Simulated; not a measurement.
Consider TiMo.

```yaml
crystal:
  lattice:
    - [3.24965, 0.00000, 0.00000]
    - [0.00000, 4.81343, 0.00000]
    - [0.00000, 0.00000, 4.33409]
  atoms:
    - { symbol: Mo, position: [0.00000, 0.00000, 0.00000] }
    - { symbol: Mo, position: [0.50000, 0.50000, 0.00000] }
    - { symbol: Ti, position: [0.00000, 0.50000, 0.50000] }
    - { symbol: Ti, position: [0.50000, 0.00000, 0.50000] }
```

Space group Cmmm; a structure from a database of computed crystals, not necessarily the ambient phase; computed pressure about −15 GPa in this cell.

These are results of Kohn-Sham DFT of a periodic cell, PBEsol, built-in PAW, not measurements.

Predict the valence pseudo-density and electron localisation function between the atoms.

Answer. Ti–Mo (2.71 Å): ρ is about 0.32 e/Å³ halfway; the ELF is about 0.30 at the midpoint; no shared electron pair shows on this line.

Does the calculation make it a metal, or give it a gap?

Answer. It has no gap at the Fermi level at this level of theory.

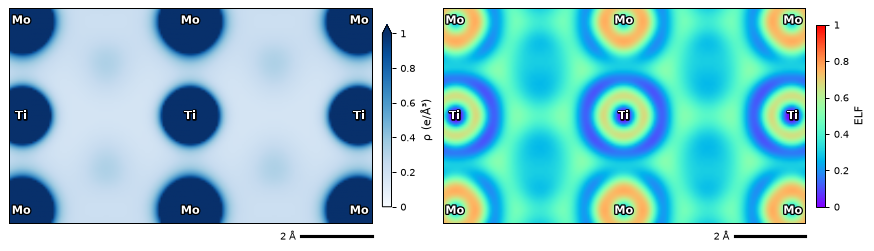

Computed valence pseudo-density and electron localisation function on the (101) plane of the conventional cell, in this order. 

In a PAW calculation such maps are meaningful between the atoms, not at the nuclei.

Time and hardware: a run of the PBEsol single point behind this (2 atoms in its input) took 4.4 s (wall time) on one thread of Intel Xeon at 2.3 GHz, with a peak memory of 0.41 GiB. The command was `dft run input.yaml --threads 1 --pin off --max-ram 3584MiB --backend cpu --events-out ev --progress --plain --runs-dir out`. The host was shared with other jobs. The program was a development build.
